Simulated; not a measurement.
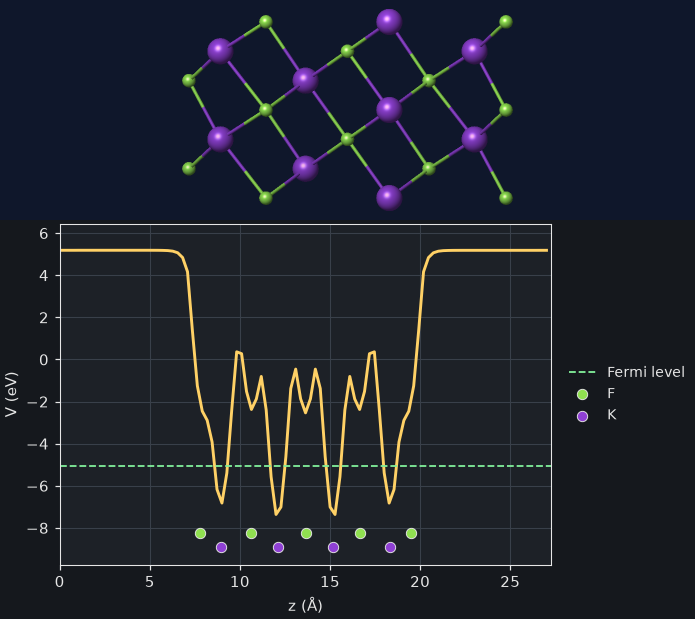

Plane-averaged electrostatic potential energy of an electron across the slab; circles at the bottom mark the heights of the atoms (positions after relaxation). The structure is drawn too.

Calculation on a (111) slab cut from KF (Fm-3m), of composition K4F5 (not the bulk's), ended by F planes, 9 atoms in the cell.

DFT r2SCAN, scalar-relativistic, plane waves, PAW, no spin polarisation, 9×9×1 k mesh, 500 eV cutoff, Gaussian smearing of 0.05 eV.

**What is the work function?**

The work function is 10.25 eV on the top face and 10.26 eV on the bottom face. The two vacuum levels nearly agree, so the slab has next to no dipole along its normal.

**How thick are slab and vacuum?**

The outermost atoms are 11.7 Å apart, which leaves 15.6 Å of vacuum in a cell 27.3 Å high.

The electron count is odd and the run has no spin polarisation, so a magnetic state may lie lower.

The r2SCAN relaxation behind this (9 atoms in its input) needed 3.8 min of wall time on one thread (processor not recorded). The program was a development build.
